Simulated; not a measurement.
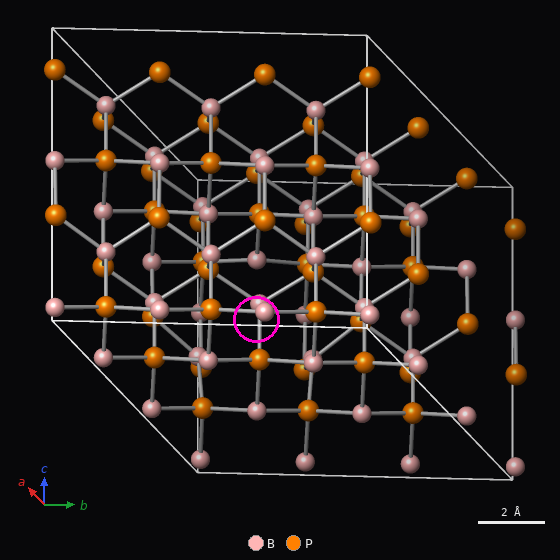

View from a general direction, drawn as a ball-and-stick model. The parallelepiped is the supercell. The host is BP, in a cell of 72 sites, and the cell is neutral. A ring marks the defect's site.

Question: What kind of defect was put in?

Answer: A phosphorus vacancy. Around the empty site lie four B at about 2.1 to 2.2 Å.

Results below were computed with DFT PBE, scalar-relativistic, plane waves, PAW; the settings were plane-wave cutoff 420 eV, a 1×1×1 k-point mesh, Gaussian smearing of 0.01 eV, collinear spins.

Question: Is there a net spin in the supercell?

Answer: Yes, a net moment of 1.0 μB per cell in this solution.

The atoms were relaxed in the host's cell with the program, DFT PBE, scalar-relativistic, plane waves, PAW.

Timing: a run of the PBE relaxation behind this (71 atoms in its input) took 23 s (wall time) on 4 threads of Arm Neoverse V2, with a peak memory of 1.3 GiB. The machine was shared, so the time is rough. The program was a development build.
